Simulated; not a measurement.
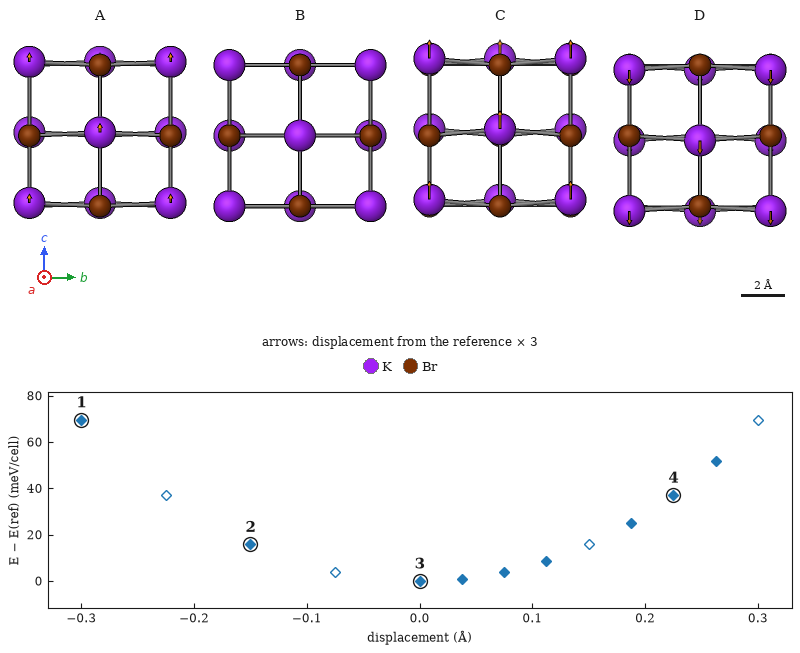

A scan of crystalline KBr (Fm-3m): the whole K sublattice is shifted rigidly, towards the nearest copy of atom 2 (Br) at 3.292 Å, all else fixed. The frames are shuffled; the numbered points of the plot belong to them. Hollow markers are points alike by symmetry, not computed again. A ball-and-stick model of the conventional cell (4 times the calculation's cell), seen along the a axis. Orange arrows: displacements from the reference. Lengths and directions refer to the drawn axes.

All numbers below come from DFT r2SCAN, scalar-relativistic, plane waves, PAW. (plane-wave cutoff 500 eV; k-point mesh 6 × 6 × 6; occupations gaussian; smearing width 0.05 eV; no spin polarisation). Energies (free energies at the smearing named) are counted from the cell as listed in its source, which wasn't relaxed.

Which frame belongs to which numbered point?

Answer. Point 1 is frame C (the displacement −0.30 Å, 69.6 meV/cell); 2 is frame A (the displacement −0.15 Å, 15.8 meV/cell); 3 is frame B (the displacement 0.00 Å, 0.0 meV/cell); 4 is frame D (the displacement 0.225 Å, 37.1 meV/cell). The lowest computed point lies at the displacement 0.00 Å (0.0 meV/cell). At the ends of the scan the energy is 69.6 meV/cell (−0.30 Å) and 69.6 meV/cell (0.30 Å). A fit over the points gives a curvature at zero of about 1.4 eV/Å² per cell. The well is symmetric. At the highest point the shortest interatomic distance is 2.99 Å, against 3.29 Å in the reference. The distortion takes the space group from Fm-3m to I4mm.

Cost: 8 of the runs behind this (r2SCAN single point; inputs of 2 atoms) needed 6.9 to 7.1 s of wall time each (median 7.1 s), on one thread of Arm Neoverse N1 or Arm Neoverse V1. Launch command of the longest: `dft run input.yaml --threads 1 --pin off --max-ram 2560MiB --backend cpu --events-out ev --progress --plain --runs-dir out`. The hosts were shared with other jobs. The program was a development build.
